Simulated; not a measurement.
## Electronic structure of CdS in real space

The calculation's input:

```
crystal:
  lattice:
    - [4.1969590873, 0.0, 0.0]
    - [-2.0984795437, 3.6346731883, 0.0]
    - [0.0, 0.0, 6.8279106676]
  atoms:
    - { symbol: Cd, position: [0.3333333333, 0.6666666667, -0.0008015542] }
    - { symbol: Cd, position: [0.6666666667, 0.3333333333, 0.4991984458] }
    - { symbol: S, position: [0.3333333333, 0.6666666667, 0.3758015542] }
    - { symbol: S, position: [0.6666666667, 0.3333333333, 0.8758015542] }
basis:
  ecutwfc: 500
kpoints:
  mp_grid: { grid: [6, 6, 4] }
  band_path:
    path:
      - [[0.0, 0.0, 0.0], [0.5, 0.0, 0.0], [0.33333333, 0.33333333, 0.0], [0.0, 0.0, 0.0], [0.0, 0.0, 0.5], [0.5, 0.0, 0.5], [0.33333333, 0.33333333, 0.5], [0.0, 0.0, 0.5]]
      - [[0.5, 0.0, 0.5], [0.5, 0.0, 0.0]]
      - [[0.33333333, 0.33333333, 0.5], [0.33333333, 0.33333333, 0.0]]
    npoints: 14
hamiltonian:
  xc: r2scan
scf:
  occupations: { method: gaussian, width: 0.02 }
  n_extra_bands: 10
output:
  forces: true
  stress: true
  eigenvalues: true
  populations: true
  dos: { projected: true, de: 0.02, nscf_kmesh: { grid: [9, 9, 6] } }
  bader: true
  write_density: true
  write_potential: true
  elf: true
  volumetric_format: npy
```

Launched as:

```sh
dft run input.yaml --threads 1 --pin off --max-ram 2560MiB --backend cpu --events-out ev --progress --plain --runs-dir out
```

Below, planes, directions and counts refer to the conventional cell (a = 4.20 Å, b = 4.20 Å, c = 6.83 Å, α = 90.00°, β = 90.00°, γ = 120.00°).

Space group P6₃mc.

Computed with DFT r2SCAN, scalar-relativistic, plane waves, PAW.

In a PAW calculation such maps are meaningful between the atoms, not at the nuclei.

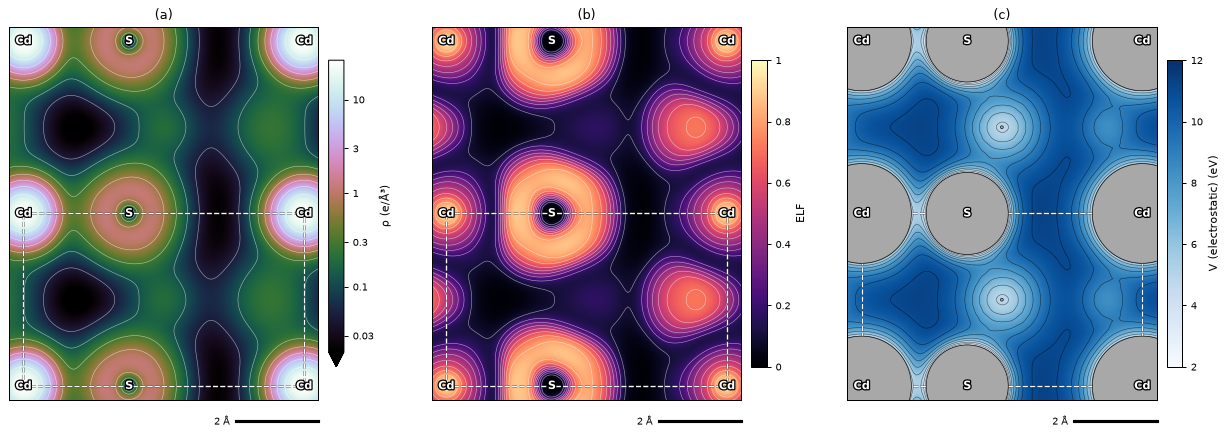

Figure 1. (a) valence charge density (pseudo); (b) ELF; (c) electrostatic potential energy of an electron on the (11̄0) plane of the conventional cell. Grey discs cover the atomic cores in the potential map.

Question: What do the fields say about this system?

Answer: Atoms in the plane: Cd and S. Cd–S (2.57 Å): ρ at the midpoint is about 0.39 e/Å³; the ELF peaks at about 0.90 in the valence shell of S, 0.9 Å from its nucleus, and is about 0.35 at the midpoint. Between the atoms the lowest density in this plane is 0.02 e/Å³. The features right at Cd lie inside the PAW spheres, where the map follows smoothed inner orbitals and isn't to be read closely. Outside the cores the potential energy rises away from the atoms and is highest about 1.8 Å from the nearest atoms; its zero is arbitrary.

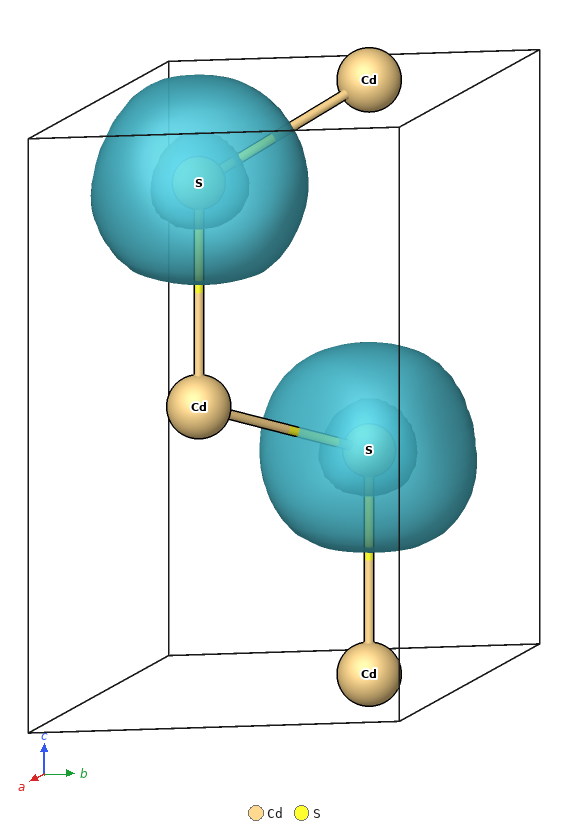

Figure 2. Isosurface of the ELF at 0.7 (cyan), seen slightly off an axis. Core shells and regions of very low density are left out. Sticks mark near contacts.

Question: Where are the electrons localised?

Answer: The surface consists of two regions wrapped around S (the valence shell of each), counted in one cell of 4 atoms. Regions shared between cells count once.

Question: What Bader charges does the calculation give?

Answer: Electrons move from Cd towards S. Bader charges: Cd +0.95 and S −0.95 e.

Question: Metal or insulator at this level of theory?

Answer: It is gapped, with a Kohn–Sham gap of 1.6 eV at the computed k-points, an upper bound to the gap of this method.

The r2SCAN single point behind this (4 atoms in its input) needed 92 s on one thread of Arm Neoverse V2, with a peak memory of 0.68 GiB. The host was shared with other jobs. The program was a development build.
